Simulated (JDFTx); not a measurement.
# A series of single points on HfPd

System: HfPd (2 atoms in the cell).
Method: Kohn-Sham DFT of a periodic cell, PBEsol, PseudoDojo-SR-PBEsol-0.4.1-standard, no spin polarisation (JDFTx 1.7.0 (patched build)).

The 7 runs differ only in the geometry, by an even scaling of the cell at fixed fractional positions. The structure derives from a Materials Project entry.

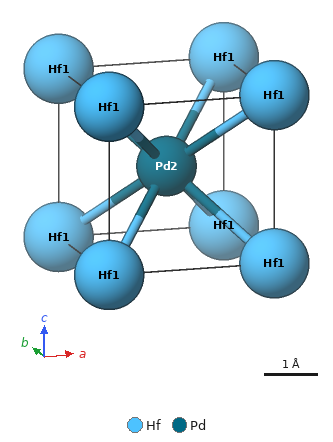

Figure 1. The structure of run 4 (ball-and-stick view of the cell of the calculation, seen slightly off an axis; atoms are numbered from 1 in the order of the input). An atom can appear more than once, as a periodic image.

**Input of run 4**
```
lattice \
    6.2466492167     0.0000000000     0.0000000000 \
    0.0000000000     6.2466492167     0.0000000000 \
    0.0000000000     0.0000000000     6.2466492167
coords-type Lattice
ion Hf     0.0000000000     0.0000000000     0.0000000000 1
ion Pd     0.5000000000     0.5000000000     0.5000000000 1

ion-species pseudo/Hf.upf
ion-species pseudo/Pd.upf
elec-cutoff 41 328
elec-ex-corr gga-PBEsol
kpoint-folding 8 8 8
elec-smearing Fermi 0.0018374661
elec-n-bands 22
electronic-SCF nIterations 100 energyDiffThreshold 1e-09
electronic-minimize nIterations 30 energyDiffThreshold 1e-7
forces-output-coords Cartesian

dump-name run.$VAR
dump End Ecomponents EigStats BandEigs Kpoints Forces Stress ElecDensity Dtot KEdensity
```

Command:
```bash
jdftx -c 1 -i HfPd.in -o HfPd.out
```

Lattice vectors (Å) and fractional positions of run 4:
```
   3.305584    0.000000    0.000000
   0.000000    3.305584    0.000000
   0.000000    0.000000    3.305584
Hf  0.000000  0.000000  0.000000
Pd  0.500000  0.500000  0.500000
```

Run 5 differs from it as follows:
```diff
-    6.2466492167     0.0000000000     0.0000000000 \
-    0.0000000000     6.2466492167     0.0000000000 \
-    0.0000000000     0.0000000000     6.2466492167
+    6.2880189603     0.0000000000     0.0000000000 \
+    0.0000000000     6.2880189603     0.0000000000 \
+    0.0000000000     0.0000000000     6.2880189603
```

**Results, with one run withheld**

```tsv
run	volume per atom (Å³)	free energy per atom, from the lowest run given (meV)	pressure (GPa)
1	16.976	19.79	8.38
2	17.337	5.54	4.30
3	17.699	0.00	0.65
4	18.060	2.28	−2.64
5	18.421	?	?
6	18.782	27.27	−8.26
7	19.143	48.59	−10.65
```

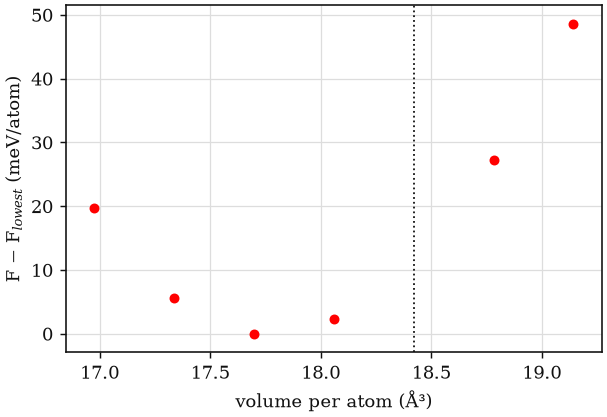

Figure 2. Free energy per atom of the runs given; the dotted line marks run 5.

Estimate the energy of run 5 from the others.

A cubic polynomial in V^(−2/3) (the Birch–Murnaghan form), fitted to the 6 runs given, misses them by at most 0.01 meV per atom. With x = V^(−2/3) − 0.14574 Å⁻², it reads F = 1.0707 − 2168.8 x + 9.6434e+05 x² + 8.3601e+05 x³ (meV per atom). At run 5 it gives 11.62 meV per atom, and the run itself gives 11.62. The slope of the fit gives a pressure −dF/dV of −5.59 GPa there, and the run prints −5.60 GPa. The fit has its minimum at 17.768 Å³ per atom, where V d²F/dV² gives 167 GPa: the bulk modulus at this level, since symmetry fixes the shape and the positions.

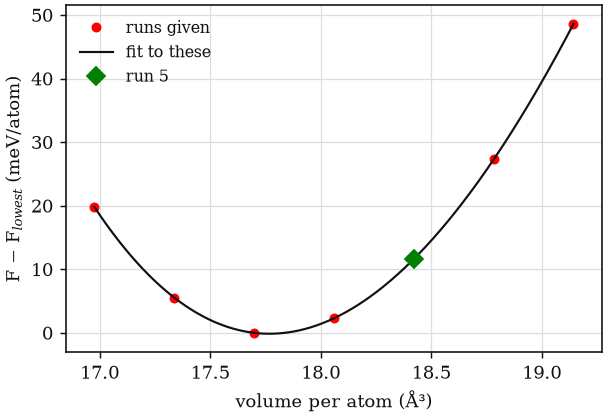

Figure 3. The fit and the withheld run.

**Some lines of the output (run 5)**
```
[...]
unit cell volume = 248.623
     Etot =     -178.5380593276786101
        F =     -178.5384899165686647
	HOMO-LUMO gap: +0.004424
	Optical gap  : +0.016263 at state 17 ( [ +0.125000 +0.125000 +0.375000 ] spin 0 )
```

Notes: Spin–orbit coupling is left out, which matters for Hf.

Time and hardware: 7 timed runs behind this (PBEsol equation of state; inputs of 2 atoms) needed 64 to 87 s of wall time each (median 83 s), on one thread of Intel Xeon Platinum 8488C (Sapphire Rapids). The hosts were shared with other jobs, which can slow a run.
